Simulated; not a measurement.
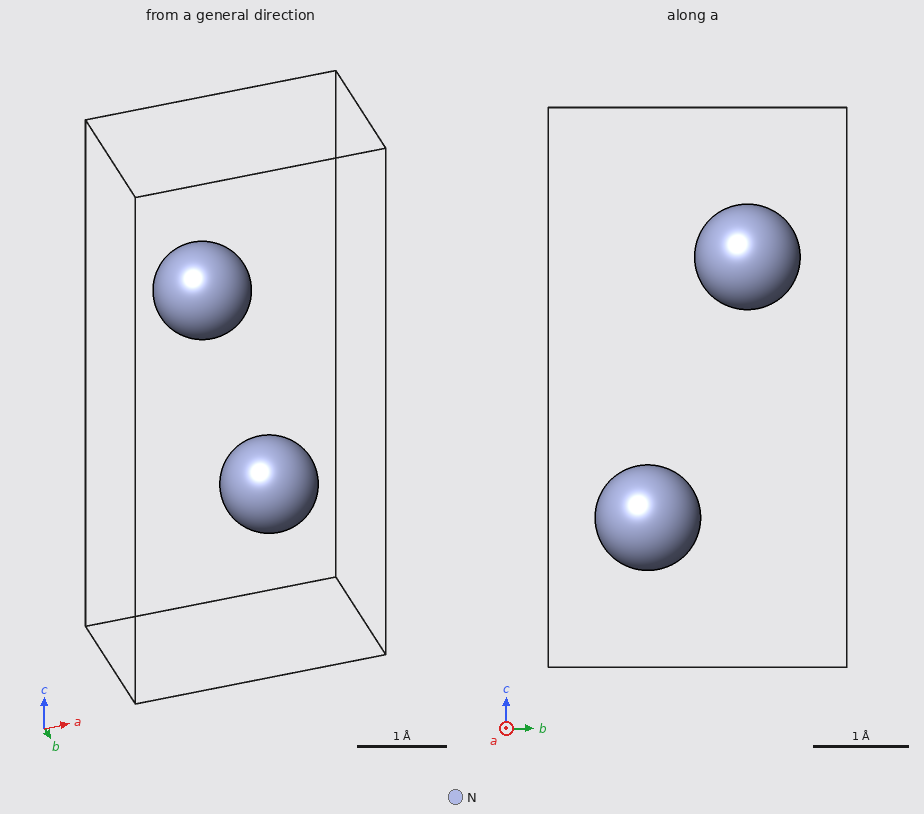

Drawn in the spheres-only manner and seen from a general direction and along the a axis. One conventional unit cell is framed, with atoms on its boundary repeated.

Lattice parameters: a = 3.63 Å, b = 3.63 Å, c = 5.89 Å, α = 90.00°, β = 90.00°, γ = 120.00°.

Question: How many atoms count towards one cell?

Answer: 2 (nitrogen), counting shared atoms by their share.

Question: Which of the 230 space groups is it?

Answer: P-3m1 (No. 164), with N on 2d.

Its origin is a structure as deposited in the Crystallography Open Database. The cell was then strained or its atoms displaced on purpose. It was run through an electronic-structure code as a DFT input.

The r2SCAN single point behind this (2 atoms in its input) needed 14 s on one thread of Arm Neoverse V1, with a peak memory of 0.43 GiB. The host was shared with other jobs. The program was a development build.
